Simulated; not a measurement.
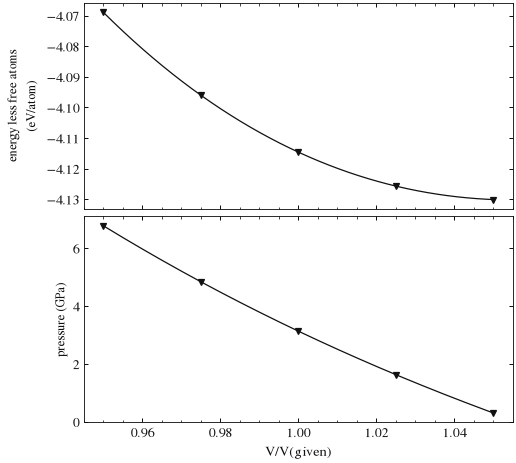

The figure shows the energy less free atoms and pressure against V/V(given) for Sb, space group R-3m (No. 166).

Cell as given: a = 4.493 Å, b = 4.493 Å, c = 4.493 Å, α = 57.20°, β = 57.20°, γ = 57.20°; 2 atoms.

How it was computed, with an electronic-structure code: periodic Kohn-Sham DFT of a crystal at fixed atoms, scaled to the stated factor times the given cell; pressure positive in compression, energy less spherical unpolarised free atoms. Level: PBE.

method all-electron LAPW; relativity scalar; k mesh 9×9×9; occupations Fermi–Dirac; smearing width 0.05 eV; basis error target 0.5 (meV/atom); nucleus Gaussian.

V(given) is 29.99 Å³/atom.

### Read off the course of the energy less free atoms.

It falls from −4.0689 eV/atom at V/V(given) 0.950 to −4.1301 eV/atom at 1.050.

### What does the pressure do across the range?

It falls from 6.778 GPa at V/V(given) 0.950 to 0.302 GPa at 1.050.

Caveats: no spin-orbit coupling on heavy atoms; small gap, it may come from the mesh; the volumes run don't bracket the minimum of the energy, so any equilibrium value is extrapolated; the atomic fractions, and in a volume scan the shape, are frozen while scaling, which makes layered, chain and framework solids too stiff.

Cost: 4 timed runs behind this (inputs of 2 atoms) needed 19 to 35 s of wall time each, on one thread (processor not recorded). Launch command: `dft run input.yaml --threads 1 --pin off --max-ram 2048MiB --backend cpu --events-out ev --progress --plain --runs-dir out`. The program was a development build.
